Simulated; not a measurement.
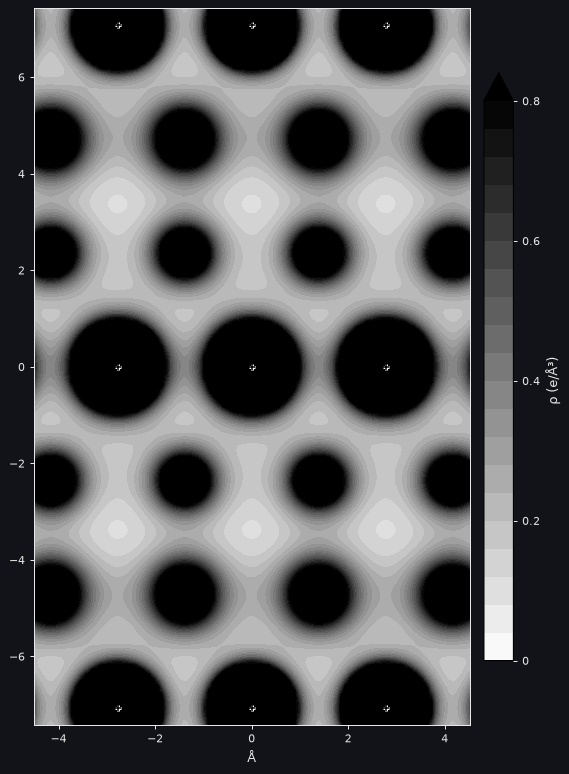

The valence electron density on a plane through atoms (crosses mark nuclei in the plane).

Level of theory: Kohn-Sham DFT of a periodic cell, PBE, built-in PAW.

Candidates:
A. ZnF2, a = 3.13 Å, b = 4.70 Å, c = 4.70 Å, α = 90.00°, β = 90.00°, γ = 90.00°. Space group P1; changed on purpose from its base cell (atoms moved at random by about 0.05 A); not relaxed (largest force 0.7 eV/Å); computed pressure about 6 GPa in this cell.
B. AgPt, a = 2.78 Å, b = 2.78 Å, c = 14.14 Å, α = 90.00°, β = 90.00°, γ = 120.00°. Space group R-3m; a cell that goes back to a database of computed crystals (as listed there, or changed since), not necessarily the ambient phase; computed pressure about 8 GPa in this cell.

### Which system is this?

Candidate B: AgPt on the (100) plane of the conventional cell, which holds Pt and Ag. Pt–Pt (2.78 Å): ρ is about 0.37 e/Å³ halfway. Ag–Ag (2.78 Å): ρ is about 0.25 e/Å³ halfway.

Of two timed runs behind this (PBE single point; inputs of 2 to 6 atoms), the shorter needed 2.7 s of wall time and the longer 15 s, on 2 threads of AMD EPYC 7B13 (Zen 3). The hosts were shared with other jobs. The program was a development build.
